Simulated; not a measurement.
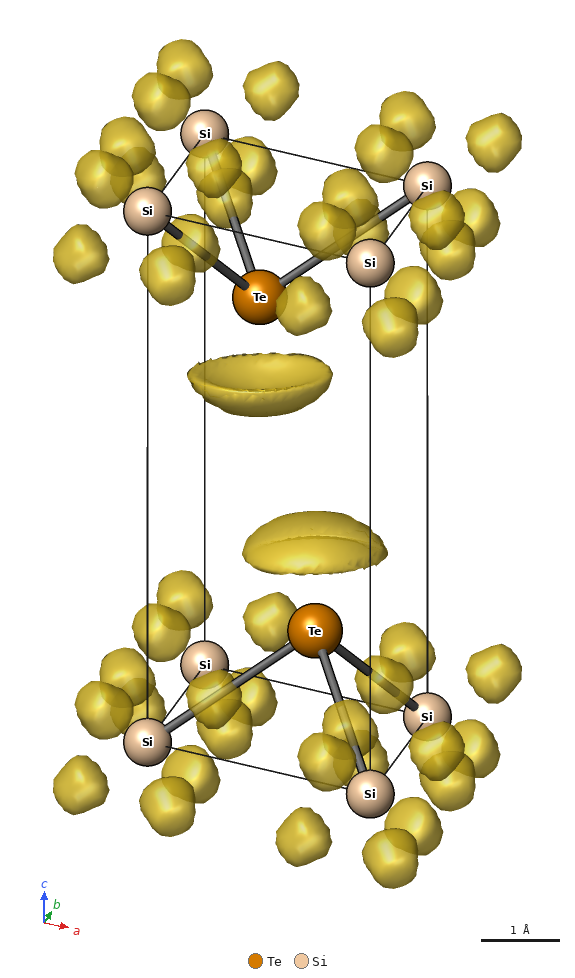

Figure. SiTe₂. Isosurface of the ELF at 0.75 (yellow), seen slightly off an axis. Only the valence region is drawn (cores and ρ < 0.01 e/Å³ removed). Sticks mark near contacts.

Space group P-3m1; a structure from a database of computed crystals, not necessarily the ambient phase; not relaxed (largest force 0.8 eV/Å); computed pressure about −11 GPa in this cell.

Computed with an electronic-structure code, Kohn-Sham DFT of a periodic cell, RPBE with D3(BJ), built-in PAW.

Core electrons are frozen (PAW), and the valence fields are smoothed inside the atomic spheres.

```
Te Si
1.0
     3.80047    0.00000    0.00000
    -1.90024    3.29130    0.00000
     0.00000    0.00000    7.07909
Te Si
2 1
Direct
  0.66667 0.33333 0.22659
  0.33333 0.66667 0.77341
  0.00000 0.00000 0.00000
```

Q: What do the ELF domains correspond to?

A: The ELF exceeds this value in six regions between bonded Si–Te atoms and two lobes on Te, pointing away from the bonds (lone pairs), counted in one cell of 3 atoms. Any copies at cell faces, edges or corners count once. Profiles from the grid: Si–Te (2.72 Å): the ELF peaks at about 0.85 between the atoms.

Q: Does the calculation give a band gap?

A: It has no gap at the Fermi level at this level of theory.

Timing: the run behind this (3 atoms in its input) needed 4.7 s of wall time on 2 threads of Arm Neoverse V1, with a peak memory of 0.4 GiB. The command was `dft run input.yaml --threads 2 --pin off --max-ram 5120MiB --backend cpu --events-out ev --progress --plain --runs-dir out`. The host was shared with other jobs. The program was a development build.
